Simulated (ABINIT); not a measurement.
## Phonons q calculation, with input and output: P (part 2 of 2)

Continued. System: P (2 atoms in the cell). Method: Kohn-Sham DFT of a periodic cell, PBEsol, PseudoDojo NC SR PBEsol v0.4.1 standard, no spin polarisation (ABINIT 10.8.3); cutoff 489.81 eV, 8×8×8 k-mesh, fermi-dirac of 0.05 eV. The structure derives from a Materials Project entry.

Geometry of the input (Å; fractional positions):
```
1.7257  0.9963  3.1297
-1.7257  0.9963  3.1297
0.0000  -1.9927  3.1297
P  0.7729  0.7729  0.7729
P  0.2271  0.2271  0.2271
```

**Output, continued**
```
 cartesian forces (hartree/bohr) at end:
    1      0.00000000000000     0.00000000000013    -0.00464971716362
    2     -0.00000000000000    -0.00000000000013     0.00464971716362
 frms,max,avg= 2.6845155E-03 4.6497172E-03   0.000E+00  0.000E+00  0.000E+00 h/b

 cartesian forces (eV/Angstrom) at end:
    1      0.00000000000000     0.00000000000675    -0.23909806989558
    2     -0.00000000000000    -0.00000000000675     0.23909806989558
 frms,max,avg= 1.3804334E-01 2.3909807E-01   0.000E+00  0.000E+00  0.000E+00 e/A
 length scales=  7.011299934262  7.011299934262  7.011299934073 bohr
              =  3.710220141500  3.710220141500  3.710220141400 angstroms
 Fermi (or HOMO) energy (hartree) =   0.30633   Average Vxc (hartree)=  -0.39697
 Eigenvalues (hartree) for nkpt=  65  k points:
 kpt#   1, nband= 13, wtk=  0.00195, kpt=  0.0000  0.0000  0.0000 (reduced coord)
  -0.30268    0.17300    0.18948    0.19905    0.19905    0.35212    0.40084    0.40084
   0.51562    0.51562    0.56416    0.56416    0.56509
      occupation numbers for kpt#   1
   2.00000    2.00000    2.00000    2.00000    2.00000    0.00000    0.00000    0.00000
   0.00000    0.00000    0.00000    0.00000    0.00000
 prteigrs : prtvol=0 or 1, do not print more k-points.

--- !EnergyTerms
iteration_state     : {dtset: 1, }
comment             : Components of total free energy in Hartree
kinetic             :  5.04465161372476E+00
hartree             :  6.14613497053925E-01
xc                  : -4.09842098955045E+00
Ewald energy        : -1.46697452006486E+01
psp_core            :  6.71194158210817E-01
local_psp           : -3.49400455360111E+00
non_local_psp       :  2.08786809360108E+00
internal            : -1.38438433812096E+01
'-kT*entropy'       : -1.52410595375434E-04
total_energy        : -1.38439957918050E+01
total_energy_eV     : -3.76714316678541E+02
band_energy         :  3.83611522525645E-01
...

 Cartesian components of stress tensor (hartree/bohr^3)
  sigma(1 1)=  4.06283028E-05  sigma(3 2)= -2.30422303E-13
  sigma(2 2)=  4.06283028E-05  sigma(3 1)=  0.00000000E+00
  sigma(3 3)=  8.15129979E-05  sigma(2 1)=  0.00000000E+00

-Cartesian components of stress tensor (GPa)         [Pressure= -1.5963E+00 GPa]
- sigma(1 1)=  1.19532594E+00  sigma(3 2)= -6.77925822E-09
- sigma(2 2)=  1.19532594E+00  sigma(3 1)=  0.00000000E+00
- sigma(3 3)=  2.39819520E+00  sigma(2 1)=  0.00000000E+00

================================================================================
== DATASET  2 ==================================================================

--- !DatasetInfo
iteration_state: {dtset: 2, }
dimensions: {natom: 2, nkpt: 512, mband: 13, nsppol: 1, nspinor: 1, nspden: 1, mpw: 810, }
cutoff_energies: {ecut:  18.0, pawecutdg:  -1.0, }
electrons: {nelect:   1.00000000E+01, charge:   0.00000000E+00, occopt:   3.00000000E+00, tsmear:   1.83746611E-03, }
meta: {optdriver: 1, rfphon: 1, }
...

 mkfilename : getwfk/=0, take file _WFK from output of DATASET   1.

 Real(R)+Recip(G) space primitive vectors, cartesian coordinates (Bohr,Bohr^-1):
 R(1)=  3.2611480  1.8828247  5.9142381  G(1)=  0.1533202  0.0885195  0.0563612
 R(2)= -3.2611480  1.8828247  5.9142381  G(2)= -0.1533202  0.0885195  0.0563612
 R(3)=  0.0000000 -3.7656493  5.9142381  G(3)=  0.0000000 -0.1770390  0.0563612
 Unit cell volume ucvol=  2.1788655E+02 bohr^3
 Angles (23,13,12)=  5.54369395E+01  5.54369395E+01  5.54369395E+01 degrees
 setup1 : take into account q-point for computing boxcut.

 getcut: wavevector=  0.5000  0.0000  0.0000  ngfft=  30  30  30
         ecut(hartree)=     18.000   => boxcut(ratio)=   2.16627
--------------------------------------------------------------------------------

 ==>  initialize data related to q vector <==

 The list of irreducible perturbations for this q vector is:
    1)    idir= 1    ipert=   1
    2)    idir= 2    ipert=   1

================================================================================

 The perturbation idir=   3  ipert=   1 is
 symmetric of a previously calculated perturbation.
 So, its SCF calculation is not needed.

 The perturbation idir=   1  ipert=   2 is
 symmetric of a previously calculated perturbation.
 So, its SCF calculation is not needed.

 The perturbation idir=   2  ipert=   2 is
 symmetric of a previously calculated perturbation.
 So, its SCF calculation is not needed.

 The perturbation idir=   3  ipert=   2 is
 symmetric of a previously calculated perturbation.
 So, its SCF calculation is not needed.

--------------------------------------------------------------------------------
 Perturbation wavevector (in red.coord.)   0.500000  0.000000  0.000000
 Perturbation : displacement of atom   1   along direction   1
 Found     2 symmetries that leave the perturbation invariant.
 symkpt : the number of k-points, thanks to the symmetries,
 is reduced to   288 .

--------------------------------------------------------------------------------

--------------------------------------------------------------------------------

 dfpt_looppert : total number of electrons, from k and k+q
  fully or partially occupied states are    1.000000E+01 and    1.000000E+01.
 Initialisation of the first-order wave-functions :
  ireadwf=   0

--- !BeginCycle
iteration_state: {dtset: 2, }
solver: {iscf: 7, nstep: 80, nline: 4, wfoptalg: 0, }
tolerances: {tolvrs: 1.00E-10, }
...

     iter   2DEtotal(Ha)        deltaE(Ha) residm    vres2
-ETOT  1   5.0134246300624     -2.004E+02 1.836E+00 1.371E+03
 ETOT  2   4.6984664392474     -3.150E-01 1.897E-01 2.789E+02
 ETOT  3   4.6367721814743     -6.169E-02 6.169E-02 2.058E+00
 ETOT  4   4.6363597152903     -4.125E-04 7.291E-03 4.920E-02
 ETOT  5   4.6363481783841     -1.154E-05 3.898E-03 6.925E-04
 ETOT  6   4.6363480498744     -1.285E-07 2.069E-03 3.916E-04
 ETOT  7   4.6363479775649     -7.231E-08 1.289E-03 3.490E-06
 ETOT  8   4.6363479765718     -9.931E-10 3.091E-03 3.660E-08
 ETOT  9   4.6363479765559     -1.594E-11 1.932E-03 2.644E-09
 ETOT 10   4.6363479765558     -2.842E-14 4.592E-03 2.885E-11

 At SCF step   10       vres2   =  2.89E-11 < tolvrs=  1.00E-10 =>converged.
================================================================================

 ----iterations are completed or convergence reached----

 Mean square residual over all n,k,spin=   14.581E-07; max=  45.915E-04

 2DEtotal=    0.4636347977E+01 Ha. Also 2DEtotal=    0.126161455561E+03 eV
    (2DErelax=   -2.0075915598E+02 Ha. 2DEnonrelax=    2.0539550396E+02 Ha)
    (  non-var. 2DEtotal :    4.6363479165E+00 Ha)

--------------------------------------------------------------------------------
 Perturbation wavevector (in red.coord.)   0.500000  0.000000  0.000000
 Perturbation : displacement of atom   1   along direction   2
 The set of symmetries contains only one element for this perturbation.
 symkpt : not enough symmetry to change the number of k points.

--------------------------------------------------------------------------------

--------------------------------------------------------------------------------

 dfpt_looppert : total number of electrons, from k and k+q
  fully or partially occupied states are    1.000000E+01 and    1.000000E+01.
 Initialisation of the first-order wave-functions :
  ireadwf=   0

--- !BeginCycle
iteration_state: {dtset: 2, }
solver: {iscf: 7, nstep: 80, nline: 4, wfoptalg: 0, }
tolerances: {tolvrs: 1.00E-10, }
...

     iter   2DEtotal(Ha)        deltaE(Ha) residm    vres2
-ETOT  1   4.0317775852778     -1.685E+02 3.998E+00 1.299E+03
 ETOT  2   3.7184351058192     -3.133E-01 4.345E-01 3.252E+02
 ETOT  3   3.6472599548914     -7.118E-02 1.216E+00 3.072E+00
 ETOT  4   3.6465344553984     -7.255E-04 7.831E+00 1.068E-01
 ETOT  5   3.6465109743342     -2.348E-05 8.494E-01 6.285E-03
 ETOT  6   3.6465096695810     -1.305E-06 9.844E-01 2.628E-04
 ETOT  7   3.6465096145525     -5.503E-08 1.372E+00 3.513E-07
 ETOT  8   3.6465096144435     -1.090E-10 1.674E+00 1.815E-08
 ETOT  9   3.6465096144387     -4.889E-12 2.578E-05 4.265E-10
 ETOT 10   3.6465096144378     -8.527E-13 4.729E-06 2.260E-11

 At SCF step   10       vres2   =  2.26E-11 < tolvrs=  1.00E-10 =>converged.
================================================================================

 ----iterations are completed or convergence reached----

 Mean square residual over all n,k,spin=   33.400E-10; max=  47.288E-07

 2DEtotal=    0.3646509614E+01 Ha. Also 2DEtotal=    0.992265815681E+02 eV
    (2DErelax=   -1.6889505167E+02 Ha. 2DEnonrelax=    1.7254156128E+02 Ha)
    (  non-var. 2DEtotal :    3.6465096521E+00 Ha)

================================================================================

 ---- first-order wavefunction calculations are completed ----

 ==> Compute Derivative Database <==

  Dynamical matrix, in cartesian coordinates,
   if specified in the inputs, asr has been imposed
     j1       j2             matrix element
  dir pert dir pert     real part    imaginary part

   1    1   1    1         0.1105291255         0.0000000059
   1    1   2    1         0.0172675158         0.0000000034
   1    1   3    1         0.0073329912         0.0000001237
   1    1   1    2         0.0029391412         0.0000000000
   1    1   2    2        -0.0225825844        -0.0000000000
   1    1   3    2         0.0369094185        -0.0000005373

   2    1   1    1         0.0172675158         0.0000000034
   2    1   2    1         0.0905903155         0.0000000020
   2    1   3    1         0.0042337044         0.0000000714
   2    1   1    2        -0.0225825844        -0.0000000000
   2    1   2    2         0.0290152635         0.0000000000
   2    1   3    2         0.0213096627        -0.0000003102

   3    1   1    1         0.0073331135        -0.0000001259
   3    1   2    1         0.0042337750        -0.0000000727
   3    1   3    1         0.0729170309        -0.0000000016
   3    1   1    2         0.0369094185         0.0000005373
   3    1   2    2         0.0213096627         0.0000003102
   3    1   3    2         0.0259883198         0.0000000000

   1    2   1    1         0.0029391412         0.0000000000
   1    2   2    1        -0.0225825844        -0.0000000000
   1    2   3    1         0.0369094185        -0.0000005373
   1    2   1    2         0.1105291255         0.0000000059
   1    2   2    2         0.0172675158         0.0000000034
   1    2   3    2         0.0073329912         0.0000001237

   2    2   1    1        -0.0225825844        -0.0000000000
   2    2   2    1         0.0290152635         0.0000000000
   2    2   3    1         0.0213096627        -0.0000003102
   2    2   1    2         0.0172675158         0.0000000034
   2    2   2    2         0.0905903155         0.0000000020
   2    2   3    2         0.0042337044         0.0000000714

   3    2   1    1         0.0369094185         0.0000005373
   3    2   2    1         0.0213096627         0.0000003102
   3    2   3    1         0.0259883198         0.0000000000
   3    2   1    2         0.0073331135        -0.0000001259
   3    2   2    2         0.0042337750        -0.0000000727
   3    2   3    2         0.0729170309        -0.0000000016

  Phonon wavevector (reduced coordinates) :  0.50000  0.00000  0.00000
 Phonon energies in Hartree :
   7.846127E-04  8.264835E-04  9.710821E-04  1.474007E-03  1.590148E-03
   1.662535E-03
 Phonon frequencies in cm-1    :
   1.722026E+02  1.813922E+02  2.131279E+02  3.235072E+02  3.489971E+02
   3.648844E+02

== END DATASET(S) ==============================================================
================================================================================

 -outvars: echo values of variables after computation  --------
            acell      7.0112999343E+00  7.0112999343E+00  7.0112999341E+00 Bohr
           etotal1    -1.3843995792E+01
           etotal2     3.6465096144E+00
            fcart1     2.5313735789E-19  1.3121851384E-13 -4.6497171636E-03
                      -2.5313735789E-19 -1.3121851384E-13  4.6497171636E-03
            fcart2     0.0000000000E+00  0.0000000000E+00  0.0000000000E+00
                       0.0000000000E+00  0.0000000000E+00  0.0000000000E+00
            rprim      4.6512743510E-01  2.6854144990E-01  8.4352946530E-01
                      -4.6512743510E-01  2.6854144990E-01  8.4352946530E-01
                       0.0000000000E+00 -5.3708289970E-01  8.4352946530E-01
           strten1     4.0628302766E-05  4.0628302780E-05  8.1512997892E-05
                      -2.3042230333E-13  0.0000000000E+00  0.0000000000E+00
           strten2     0.0000000000E+00  0.0000000000E+00  0.0000000000E+00
                       0.0000000000E+00  0.0000000000E+00  0.0000000000E+00
           xangst     -3.0719389863E-16  3.2828250166E-10  7.2569744775E+00
                      -1.9010287082E-18  9.6447869213E-11  2.1320655587E+00
             xred      7.7291975000E-01  7.7291975000E-01  7.7291975000E-01
                       2.2708025000E-01  2.2708025000E-01  2.2708025000E-01
 Calculation completed.
```

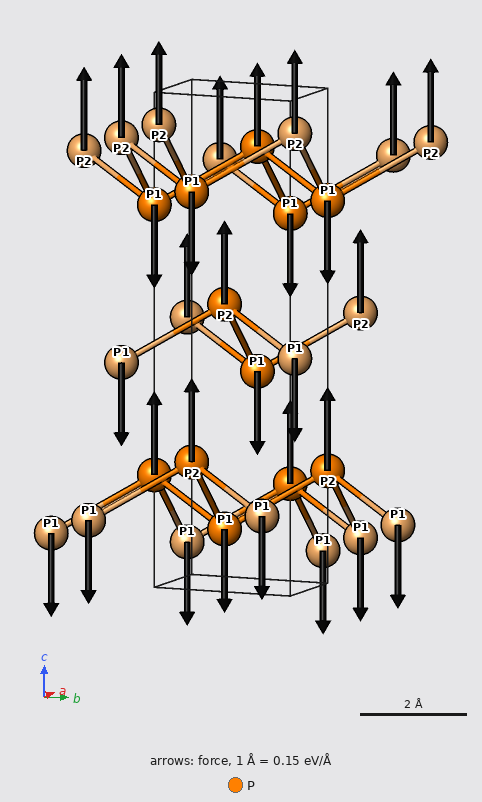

*Forces on the atoms as black arrows (ball-and-stick view of the cell 3 times as large as that of the calculation, set on its symmetry axes, seen at an oblique angle; neighbours outside the cell are drawn fainter; atoms are numbered from 1 in the order of the input).*

The largest act on P1, P2 (0.24 eV/Å). The geometry is not a stationary point of this energy.

The command was `abinit run.abi > log 2>&1`.
